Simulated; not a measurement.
System: SnO, space group P4/nmm (No. 129).

Structure:
```cif
data_structure
_symmetry_space_group_name_H-M 'P 1'
_symmetry_Int_Tables_number 1
_cell_length_a 3.8020
_cell_length_b 3.8020
_cell_length_c 4.8360
_cell_angle_alpha 90.000
_cell_angle_beta 90.000
_cell_angle_gamma 90.000
_cell_volume 69.91
loop_
_atom_site_label
_atom_site_type_symbol
_atom_site_fract_x
_atom_site_fract_y
_atom_site_fract_z
_atom_site_occupancy
Sn1 Sn 0.00000 0.50000 0.23850 1
Sn2 Sn 0.50000 0.00000 0.76150 1
O1 O 0.00000 0.00000 0.00000 1
O2 O 0.50000 0.50000 0.00000 1
```

One of the inputs:
```
crystal:
  lattice:
    - [3.8271795418, 0.0, 0.0]
    - [0.0, 3.8271795418, 0.0]
    - [0.0, 0.0, 4.8680274234]
  atoms:
    - { symbol: Sn, position: [0.0, 0.5, 0.2385] }
    - { symbol: Sn, position: [0.5, 0.0, 0.7615] }
    - { symbol: O, position: [0.0, 0.0, 0.0] }
    - { symbol: O, position: [0.5, 0.5, 0.0] }
kpoints:
  mp_grid: { grid: [8, 8, 6] }
  band_path:
    path:
      - [0.0, 0.0, 0.0]
      - [0.0, 0.5, 0.0]
      - [0.5, 0.5, 0.0]
      - [0.0, 0.0, 0.0]
      - [0.0, 0.0, 0.5]
      - [0.0, 0.5, 0.5]
      - [0.5, 0.5, 0.5]
      - [0.0, 0.0, 0.5]
      - [0.0, 0.5, 0.0]
    npoints: 5
scf:
  occupations: { method: fermi_dirac, width: 0.01 }
hamiltonian:
  xc: pbe
  pseudopotentials: { kind: all_electron, lapw: { basis_error: 0.001 } }
output:
  forces: true
  stress: true
  eigenvalues: true
```

Launched with:
```bash
dft run input.yaml --threads 1 --pin off --max-ram 4096MiB --backend cpu --events-out ev --progress --plain --runs-dir out
```

Method: periodic Kohn-Sham DFT of a crystal at fixed atoms, scaled to the stated factor times the given cell; pressure positive in compression, energy less spherical unpolarised free atoms. Level: PBE.

- method: all-electron LAPW
- relativity: scalar
- k mesh: 8×8×6
- occupations: Fermi–Dirac
- smearing width: 0.01 eV
- basis error target: 1 (meV/atom)
- nucleus: Gaussian

V(given) is 17.48 Å³/atom.

Predict the energy less free atoms and pressure against V/V(given). The V/V(given) takes the values 0.96, 0.99, 1.02, 1.06.

The energy less free atoms falls from −5.6392 eV/atom at V/V(given) 0.96 to −5.6758 eV/atom at 1.06. The pressure falls from 8.705 GPa at V/V(given) 0.96 to −1.153 GPa at 1.06, and changes sign near 1.05.

```json
{"V/V(given)": "0.96", "energy less free atoms (eV/atom)": "-5.6392", "pressure (GPa)": "8.705"}
{"V/V(given)": "0.99", "energy less free atoms (eV/atom)": "-5.6617", "pressure (GPa)": "5.185"}
{"V/V(given)": "1.02", "energy less free atoms (eV/atom)": "-5.6738", "pressure (GPa)": "2.218"}
{"V/V(given)": "1.06", "energy less free atoms (eV/atom)": "-5.6758", "pressure (GPa)": "-1.153"}
```

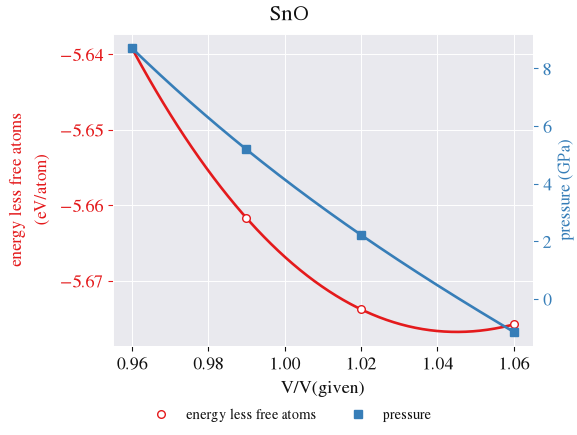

Keep in mind: small gap, it may come from the mesh; the atomic fractions, and in a volume scan the shape, are frozen while scaling, which makes layered, chain and framework solids too stiff.

Timing: 4 timed runs behind this (inputs of 4 atoms) took 50 to 63 s of wall time each, on one thread of Intel Xeon Platinum 8488C (Sapphire Rapids). The hosts were shared, so the times are rough. The program was a development build.
